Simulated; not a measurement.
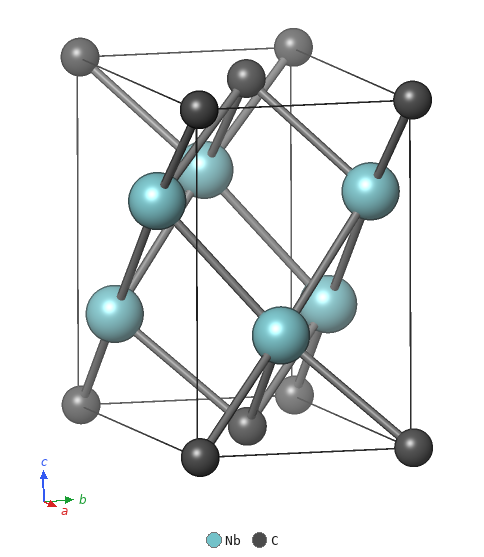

A ball-and-stick picture of a crystal structure, seen slightly off an axis. One conventional unit cell is framed, with atoms on its boundary repeated.

Bond cut-offs: C–Nb up to 3.01 Å, Nb–Nb up to 2.91 Å (cut-off distances).

### Formula?

Nb₂C. The cell holds 4 Nb, 2 C, counting shared atoms by their share.

### State the lattice type.

Base-centred monoclinic.

### Which space group does it belong to?

C2 (No. 5), with Nb on 4c and C on 2a.

### How far does the bonding extend?

The bonds build a three-dimensional framework.

The model was built from a structure listed in the Materials Project. The cell was then strained or its atoms displaced on purpose. The program was used for an electronic-structure calculation on it.

At this level of theory the cell isn't at rest (stretched, at -15 GPa and force components up to 6.0 eV/Å), so its distances can differ from those at equilibrium, the more so the softer the solid.

Run time: the PBE single point behind this (3 atoms in its input) took 24 s of wall time on one thread (processor not recorded). The program was a development build.
